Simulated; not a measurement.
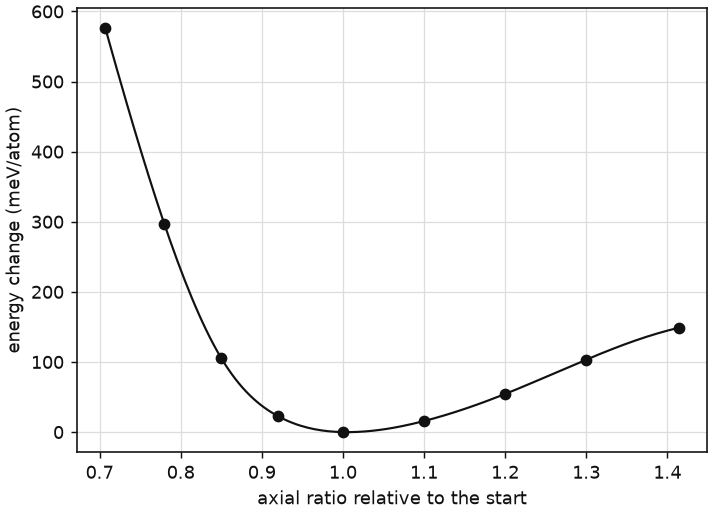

The figure shows the energy change against relative axial ratio for VRu, space group Pm-3m (No. 221).

The given structure:
```yaml
crystal:
  lattice:
    - [3.00000, 0.00000, 0.00000]
    - [0.00000, 3.00000, 0.00000]
    - [0.00000, 0.00000, 3.00000]
  atoms:
    - { symbol: V, position: [0.50000, 0.50000, 0.50000] }
    - { symbol: Ru, position: [0.00000, 0.00000, 0.00000] }
```

Method: deformation of a crystal at fixed volume, lengths along the axis scaled against those across it, fractional coordinates fixed, by plane-wave density functional theory with PAW datasets, free energies less that of the undisturbed cell, pressure positive in compression; scalar-relativistic. Level: PBEsol, collinear spin.

```csv
setting,value
wave cutoff,420 eV
k mesh,18×18×18
occupations,Gaussian
smearing width,0.15 eV
k shift,"(0, 0, 0) (mesh steps)"
start,as given
path,tetragonal
axis direction,"(0, 0, 1) (Cartesian unit vector)"
```

From this curve and the settings, what does the calculation give for the pressure and total moment at the same points?

The pressure goes from 8.5 GPa at relative axial ratio 0.707 to −4.9 GPa at 1.414, not monotonically, with a low of −7.2 GPa at 1.000, and changes sign near 0.78. The total moment goes from 0.000 μB/cell at relative axial ratio 0.707 to 0.000 μB/cell at 1.414, not monotonically, with a high of 0.356 μB/cell at 1.000; the moment is lost at 0.707, 0.780, 0.850, 0.920, 1.100, 1.200, 1.300 and 1.414.

| axial ratio relative to the start | pressure (GPa) | total moment (μB/cell) |
| --- | --- | --- |
| 0.707 | 8.5 | 0.000 |
| 0.780 | −0.2 | 0.000 |
| 0.850 | −4.8 | 0.000 |
| 0.920 | −6.8 | 0.000 |
| 1.000 | −7.2 | 0.356 |
| 1.100 | −6.5 | 0.000 |
| 1.200 | −5.4 | 0.000 |
| 1.300 | −5.0 | 0.000 |
| 1.414 | −4.9 | 0.000 |

Note: reference crystal is not relaxed; state may not be the lowest.

Cost: 9 of the runs behind this (PBEsol single point; inputs of 2 atoms) took 41 s to 2.4 min of wall time each (median 2.2 min), on one thread of Arm Neoverse V1. Launch command: `dft run input.yaml --threads 1 --pin off --max-ram 2560MiB --backend cpu --events-out ev --progress --plain --runs-dir out`. The hosts were shared, and the program was a development build.
